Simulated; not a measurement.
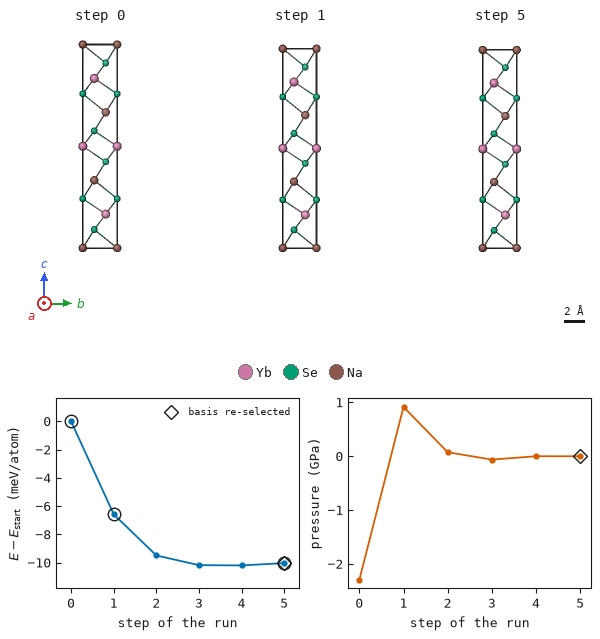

Frames of a relaxation of a crystal of NaYbSe2 (set up in R-3m), marked on the history of the run. A ball-and-stick model of the conventional cell (3 times the calculation's cell), seen along the a axis. Lengths and directions refer to the drawn axes.

The run lets cell and atoms move.

Method: Kohn-Sham DFT of a periodic cell, LDA, built-in PAW.

Input
```yaml
crystal:
  lattice:
    - [2.0284, 1.171097286, 6.924]
    - [-2.0284, 1.171097286, 6.924]
    - [0.0, -2.342194572, 6.924]
  atoms:
    - { symbol: Yb, position: [0.5, 0.5, 0.5], spin: 1.0 }
    - { symbol: Se, position: [0.75762, 0.75762, 0.75762] }
    - { symbol: Se, position: [0.24238, 0.24238, 0.24238] }
    - { symbol: Na, position: [0.0, 0.0, 0.0] }
hamiltonian:
  xc: lda
  pseudopotentials: { kind: paw }
magnetization:
  spin_polarized: true
kpoints:
  mp_grid: { grid: [8, 8, 8] }
scf:
  occupations: { method: fermi_dirac, width: 0.05 }
output:
  forces: true
  stress: true
  write_density: true
  write_potential: true
  elf: true
  volumetric_format: npy
relax:
  f_tol: 0.01
  max_steps: 40
  cell: { stress_tol: 0.05 }
```

Command:
```bash
dft run input.yaml --threads 2 --pin off --max-ram 5632MiB --backend cpu --events-out ev --progress --plain --runs-dir out
```

Q: Describe the path.

A: After 4 accepted moves (5 points after the start) the energy has fallen by 10.0 meV per atom. Largest force component: 0.06 eV/Å at the start, 0.0018 eV/Å at the end. Pressure: −2.30 GPa at the start and 0.00 GPa at the end. At 1 point the geometry stayed and the basis and grid were re-selected for the new cell (energy shift of 0.2 meV per atom at most each time). The largest moves relative to the cell, 0.030 Å, are those of Se atoms. Na and Yb stay in place. Cell: a = b 4.057 → 3.995 Å (−1.5 %), c 20.772 → 20.219 Å (−2.7 %). Volume −5.6 %. Among the contacts that change: Na–Se 3.009 → 2.931 Å, Se–Yb 2.821 → 2.785 Å. The space group stays R-3m (No. 166). Cost: 46 s on 2 threads of AMD EPYC 9R45 96-Core Processor (Zen 5), with other jobs on the host, peak memory 0.73 GiB. Energy changes below include the shifts from bases selected anew. From step 0 to 1: volume −5.9 %, energy −6.6 meV per atom. From step 1 to 5: Se atoms move most (0.04 Å), volume +0.3 %, energy −3.5 meV per atom.

Limits of the set-up: 4f states are treated without a Hubbard U.
